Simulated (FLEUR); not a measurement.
System: cubic perovskite-type BaTiO₃, space group Pm-3m (No. 221), 5 atoms in the cell.

```
Ba Ti O
1.0
     4.00600    0.00000    0.00000
     0.00000    4.00600    0.00000
     0.00000    0.00000    4.00600
Ba Ti O
1 1 3
Direct
  0.50000 0.50000 0.50000
  0.00000 0.00000 0.00000
  0.00000 0.00000 0.50000
  0.00000 0.50000 0.00000
  0.50000 0.00000 0.00000
```

Method: PBEsol, all-electron, no spin polarisation, no spin-orbit coupling, 7×7×7 k mesh (FLEUR MaX-R8.1 (later development tree)).

Predict the main features of the band structure and density of states. The path is Γ–X–M–Γ–R–X|M–R.

A semiconductor. The gap along this path is 1.75 eV and indirect, from the valence-band top at R to the conduction-band bottom at Γ; the smallest direct gap is 1.86 eV, at Γ. At M the top valence band lies only 0.05 eV lower. Three bands meet at the valence-band top at R: it is triply degenerate (spin aside). The top valence band spans 1.0 eV and the lowest conduction band 2.5 eV. The direct gaps are 1.86 eV at Γ, 2.57 eV at X and 3.59 eV at M.

LDA, GGA and most meta-GGA functionals understate gaps. BaTiO3 is cubic only at high temperature; at room temperature it is distorted.

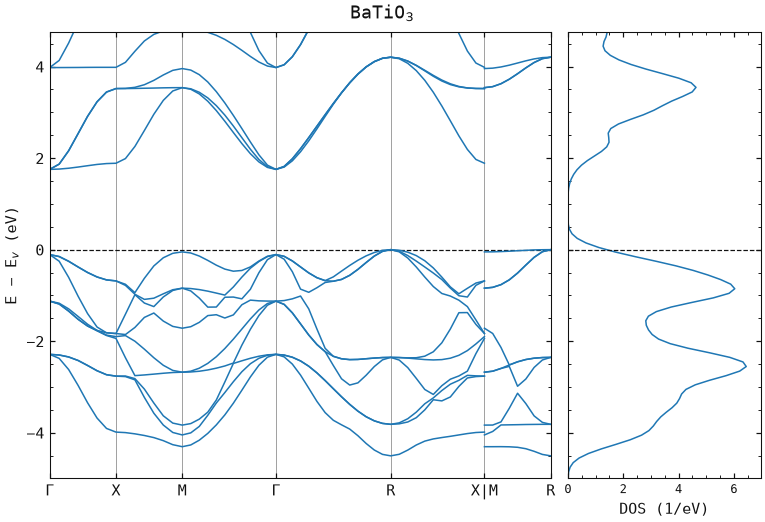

Band structure and density of states. Energies are counted from the top of the valence band. The DOS curve is built from the levels of the k mesh with Gaussians 0.55 eV wide, which also blur the band edges; ripples of that width can come from the mesh.

The PBEsol band structure behind this (5 atoms in its input) took 2.2 min on 4 MPI ranks of AMD EPYC 7571. The command was `inpgen -f crystal.txt -profile fastHighL; mpirun -n 4 fleur_MPI -pe_per_kpt 1; mpirun -n 4 fleur_MPI -pe_per_kpt 1 (bands)`. The host was shared with other jobs.
